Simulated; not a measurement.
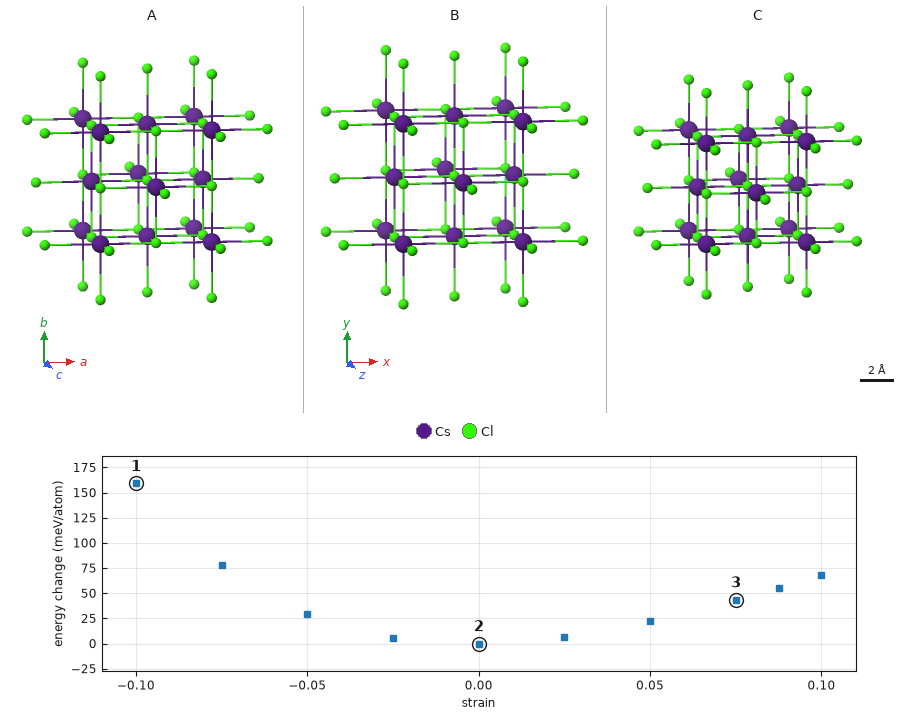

Energy scan for a crystal of CsCl (Fm-3m), in which the cell is strained equally along x and y, with the atoms kept at their fractional coordinates. x, y and z are the Cartesian axes of the input. The frames are shuffled; the numbered points of the plot belong to them. The picture is a ball-and-stick view of the conventional cell (4 times the calculation's cell), seen along the c axis, with a slight tilt. Lengths and directions refer to the drawn axes.

These are results of DFT r2SCAN, scalar-relativistic, plane waves, PAW, not measurements. (plane-wave cutoff 500 eV; k-point mesh 6 × 6 × 6; occupations gaussian; smearing width 0.05 eV; no spin polarisation). Energies (free energies at the smearing named) are counted from the cell as listed in its source, which wasn't relaxed.

Q: Match the frames to the points.

A: Point 1 is frame C (the strain −0.10, 159.1 meV/atom); 2 is frame A (the strain 0.00, 0.0 meV/atom); 3 is frame B (the strain 0.075, 43.5 meV/atom). Of the computed points the lowest is at the strain 0.00, 0.0 meV/atom. The end points stand at 159.1 meV/atom (−0.10) and 68.6 meV/atom (0.10). The distortion takes the space group from Fm-3m to I4/mmm. At the strain −0.10 the cell of the drawing goes a 7.020 → 6.318 Å, b 7.020 → 6.318 Å.

Time and hardware: 10 of the runs behind this (r2SCAN single point; inputs of 2 atoms) took 4.6 to 6.5 s of wall time each (median 6.2 s), on one thread of Arm Neoverse V1. Launch command: `dft run input.yaml --threads 1 --pin off --max-ram 2560MiB --backend cpu --events-out ev --progress --plain --runs-dir out`. The hosts were shared, and the program was a development build.
